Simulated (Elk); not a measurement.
A periodic structure is given below.

```yaml
crystal:
  lattice:
    - [3.54553, 0.00000, 0.00000]
    - [0.00000, 3.54553, 0.00000]
    - [0.00000, 0.00000, 3.54553]
  atoms:
    - { symbol: Mg, position: [0.00000, 0.00000, 0.00000] }
    - { symbol: Mg, position: [0.50000, 0.50000, 0.50000] }
```

Question: Interpret the file: composition, symmetry and coordination.

Answer: The element is magnesium. It belongs to space group Im-3m (No. 229) and has a body-centred cubic lattice. It adopts the structure known as body-centred cubic (W type). The cell holds two atoms. The neighbours of Mg are eight Mg in a cubic arrangement at 3.07 Å. The bonds build a three-dimensional framework.

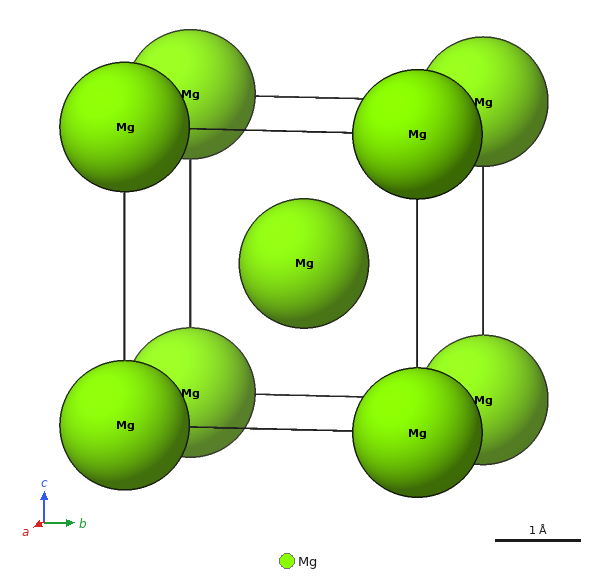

Drawn in the spheres-only manner and seen slightly off an axis. The conventional unit cell is drawn as a box.

The cell started as a structure listed in the Materials Project. Earlier steps of the study may have refined or changed the cell and positions. A calculation with Elk used it as input.

Cost: the Elk run behind this needed 21 s of wall time on one thread of Arm Neoverse N1. Command: `OMP_NUM_THREADS=1 elk`. The host was shared, so the time is rough.
